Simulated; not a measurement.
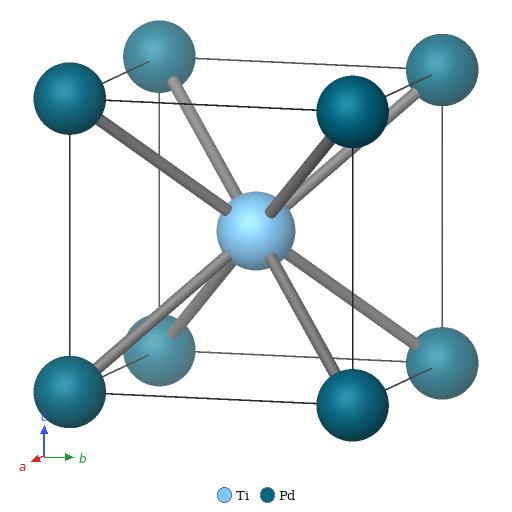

System: TiPd, space group Pm-3m (No. 221). The picture shows the conventional cell.

Structure:
```
Ti Pd
1.0
     3.13190    0.00000    0.00000
     0.00000    3.13190    0.00000
     0.00000    0.00000    3.13190
Ti Pd
1 1
Direct
  0.50000 0.50000 0.50000
  0.00000 0.00000 0.00000
```

One of the inputs:
```
crystal:
  lattice:
    - [3.1027793917, 0.0, 0.0]
    - [0.0, 3.1027793917, 0.0]
    - [0.0, 0.0, 3.1027793917]
  atoms:
    - { symbol: Ti, position: [0.5, 0.5, 0.5] }
    - { symbol: Pd, position: [0.0, 0.0, 0.0] }
basis:
  ecutwfc: 420
kpoints:
  mp_grid: { grid: [14, 14, 14] }
hamiltonian:
  xc: pbesol
scf:
  occupations: { method: gaussian, width: 0.1 }
output:
  forces: true
  stress: true
  eigenvalues: true
  write_density: true
  write_potential: true
  elf: true
  volumetric_format: npy
relax:
  adjacent_minimum: "off"
  f_tol: 0.008
  max_steps: 50
  cell: { stress_tol: 0.08, p_target: 5.0 }
```

Command:
```bash
dft run input.yaml --threads 1 --pin off --max-ram 2560MiB --backend cpu --events-out ev --progress --plain --runs-dir out
```

Calculation: volume, enthalpy and cell of a crystal along a series of hydrostatic pressures at zero temperature, keeping its symmetry; changes are against the given cell; the k mesh follows the cell and the gap; plane waves with PAW datasets, Γ-centred k mesh. Level: PBEsol, no spin polarisation.

- wave cutoff: 420 eV
- occupations: Gaussian
- k mesh at zero pressure: 14×14×14
- smearing width at zero pressure: 0.1 eV

Predict the volume change against applied pressure. The applied pressure takes the values −2, 0, 2, 5, 10, 20, 40 GPa.

The volume change falls from 1.23 % at applied pressure −2 GPa to −15.09 % at 40 GPa. The solid is metallic at every point.

| applied pressure (GPa) | volume change (%) |
| --- | --- |
| −2 | 1.23 |
| 0 | 0.00 |
| 2 | −1.12 |
| 5 | −2.68 |
| 10 | −5.09 |
| 20 | −9.07 |
| 40 | −15.09 |

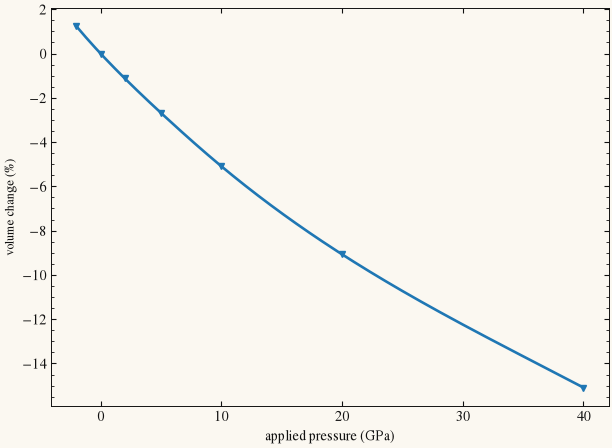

Time and hardware: 7 timed runs behind this (inputs of 2 atoms) needed 13 to 19 s of wall time each (median 16 s), on one thread of Arm Neoverse V1 or Intel Xeon 6975P-C (Granite Rapids). Among them: PBEsol cell relaxation, 19 s. The hosts were shared with other jobs. The program was a development build.
